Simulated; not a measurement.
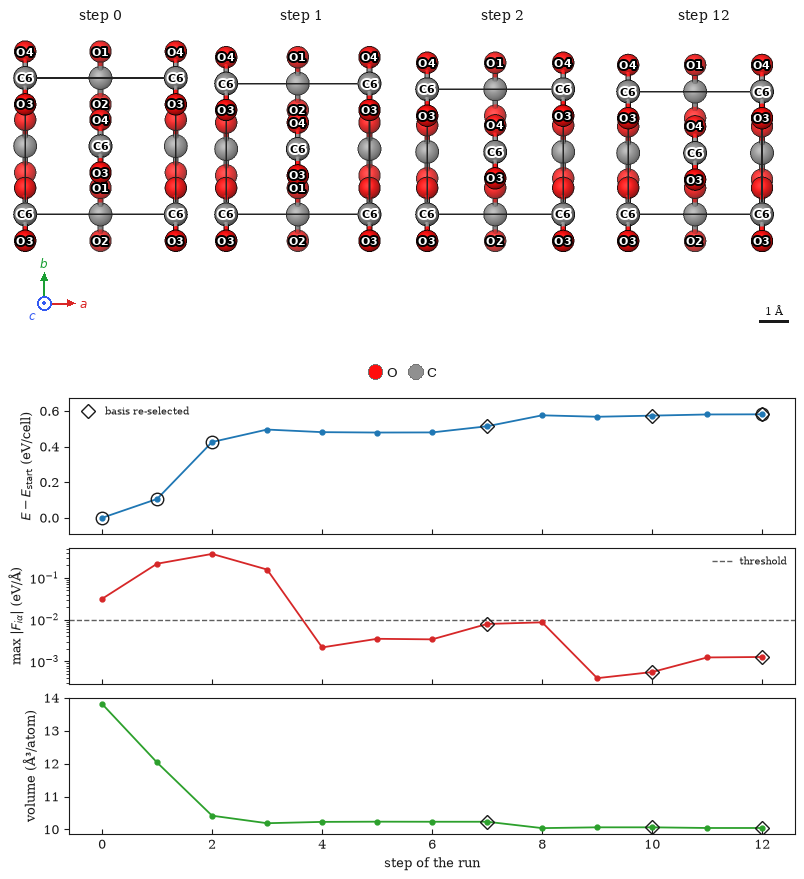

Frames of a relaxation of a crystal of CO$_{2}$ (set up in Cmce), marked on the history of the run. Style: ball-and-stick. Shown: the conventional cell (2 times the calculation's cell), along the c axis. Lengths and directions refer to the drawn axes.

The run lets cell and atoms move.

Theory: Kohn-Sham DFT of a periodic cell, PBEsol, built-in PAW.

Input file:
```yaml
crystal:
  lattice:
    - [2.63591123, -2.38737812, 0.0]
    - [2.63591123, 2.38737812, 0.0]
    - [0.0, 0.0, 6.58717491]
  atoms:
    - { symbol: O, position: [0.30650857, 0.69349143, 0.60815661] }
    - { symbol: O, position: [0.69349143, 0.30650857, 0.39184339] }
    - { symbol: O, position: [0.19349143, 0.80650857, 0.10815661] }
    - { symbol: O, position: [0.80650857, 0.19349143, 0.89184339] }
    - { symbol: C, position: [0.5, 0.5, 0.5] }
    - { symbol: C, position: [0.0, 0.0, 0.0] }
hamiltonian:
  xc: pbesol
  pseudopotentials: { kind: paw }
kpoints:
  mp_grid: { grid: [8, 8, 4] }
scf:
  occupations: { method: fermi_dirac, width: 0.05 }
output:
  forces: true
  stress: true
  eigenvalues: true
relax:
  f_tol: 0.01
  max_steps: 40
  cell: { stress_tol: 0.05, p_target: 10.0 }
```

Run as
```bash
dft run input.yaml --threads 2 --pin off --max-ram 5632MiB --backend cpu --events-out ev --progress --plain --runs-dir out
```

Question: What happens along the run?

Answer: The largest moves relative to the cell, 0.11 Å, are those of O atoms. C stays in place. The drawn cell changes as follows: a 5.272 → 4.684 Å (−11.1 %), b 4.775 → 4.298 Å (−10.0 %), c 6.587 → 5.986 Å (−9.1 %); the volume changes by −27.3 %. Near-neighbour distances that change, for instance: C–O 1.167 → 1.162 Å. The space group stays Cmce (No. 64). Over 9 accepted moves (12 points after the start) the energy rises by 0.582 eV per cell of the calculation. With the target pressure of 10 GPa, the enthalpy E + pV changes by −0.832 eV per cell of the calculation. Largest force component: 0.032 eV/Å at the start, 0.0013 eV/Å at the end. The pressure goes from 0.98 to 9.99 GPa. At 3 points the geometry stayed and the basis and grid were re-selected for the new cell (energy shift of 34.6 meV per cell of the calculation at most each time). Energy changes below include the shifts from bases selected anew. From step 0 to 1: O atoms move most (0.05 Å), volume −12.9 %, energy +0.106 eV per cell of the calculation. From step 1 to 2: O atoms move most (0.05 Å), volume −13.4 %, energy +0.320 eV per cell of the calculation. From step 2 to 12: O atoms move most (0.02 Å), volume −3.6 %, energy +0.156 eV per cell of the calculation.

```tsv
step	E − E(0), meV/atom	largest force component, eV/Å	pressure, GPa	volume, Å³/atom	note
0	0.00	0.0315	0.98	13.818	
1	17.67	0.2185	4.89	12.035	
2	71.01	0.3753	10.84	10.417	
3	82.68	0.1586	9.49	10.188	
4	80.25	0.0022	10.02	10.229	
5	79.89	0.0035	10.01	10.235	
6	80.00	0.0034	10.01	10.233	
7	85.76	0.0079	9.02	10.233	same geometry, new basis
8	96.01	0.0086	10.20	10.039	
9	94.66	0.0004	10.01	10.063	
10	95.71	0.0006	9.88	10.063	same geometry, new basis
11	96.82	0.0013	10.00	10.043	
12	96.95	0.0013	9.99	10.043	same geometry, new basis
```

Limits of the set-up: without a dispersion correction the spacing of layers or molecules that only dispersion holds together is unreliable.

The PBEsol cell relaxation behind this (6 atoms in its input) took 31 s (wall time) on 2 threads of Intel Xeon Platinum 8259CL (Skylake/Cascade Lake), with a peak memory of 0.46 GiB. The host was shared, so the time is rough. The program was a development build.
